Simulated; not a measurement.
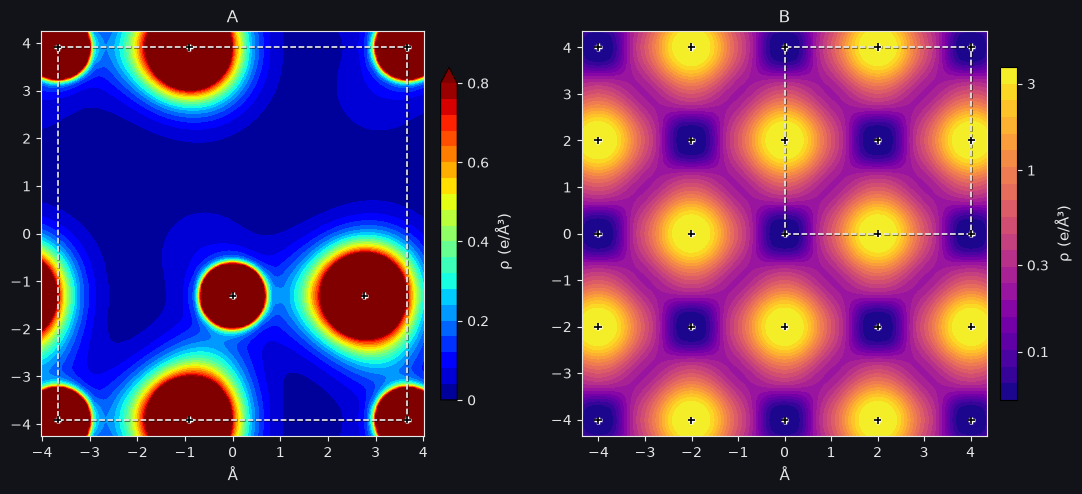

The valence charge density (pseudo) of 2 systems, each on a plane through atoms (crosses mark nuclei in the plane).

Level of theory: DFT LDA, scalar-relativistic, plane waves, PAW.

System 1: MgTe, the (110) plane of the conventional cell. Space group P6₃mc.

```
Mg Te
1.0
     4.51065    0.00000    0.00000
    -2.25532    3.90634    0.00000
     0.00000    0.00000    7.33852
Mg Te
2 2
Direct
  0.33333 0.66667 0.99671
  0.66667 0.33333 0.49671
  0.33333 0.66667 0.37329
  0.66667 0.33333 0.87329
```

System 2: AlN, the (010) plane of the conventional cell. Space group Fm-3m; a cell that goes back to a database of computed crystals (as listed there, or changed since), not necessarily the ambient phase.

```
CELL_PARAMETERS angstrom
4.01092 0.00000 0.00000
0.00000 4.01092 0.00000
0.00000 0.00000 4.01092
ATOMIC_POSITIONS crystal
Al 0.50000 0.00000 0.00000
Al 0.00000 0.50000 0.00000
Al 0.00000 0.00000 0.50000
Al 0.50000 0.50000 0.50000
N 0.00000 0.00000 0.00000
N 0.50000 0.50000 0.00000
N 0.50000 0.00000 0.50000
N 0.00000 0.50000 0.50000
```

Match each panel to its system.

Answer. Panel A is system 1, MgTe: the plane holds Mg and Te. Mg–Te (2.76 Å): ρ at the midpoint is about 0.32 e/Å³. Panel B is system 2, AlN: the plane holds Al and N. Al–N (2.01 Å): the density is about 0.54 e/Å³ at the midpoint.

Cost: of two timed runs behind this (LDA cell relaxation; inputs of 2 to 4 atoms), the shorter took 5.8 s of wall time and the longer 2.2 min, on one thread of Arm Neoverse N1. Launch command: `dft run input.yaml --threads 1 --pin off --max-ram 2048MiB --backend cpu --events-out ev --progress --plain --runs-dir out`. The hosts were shared, so the times are rough. The program was a development build.
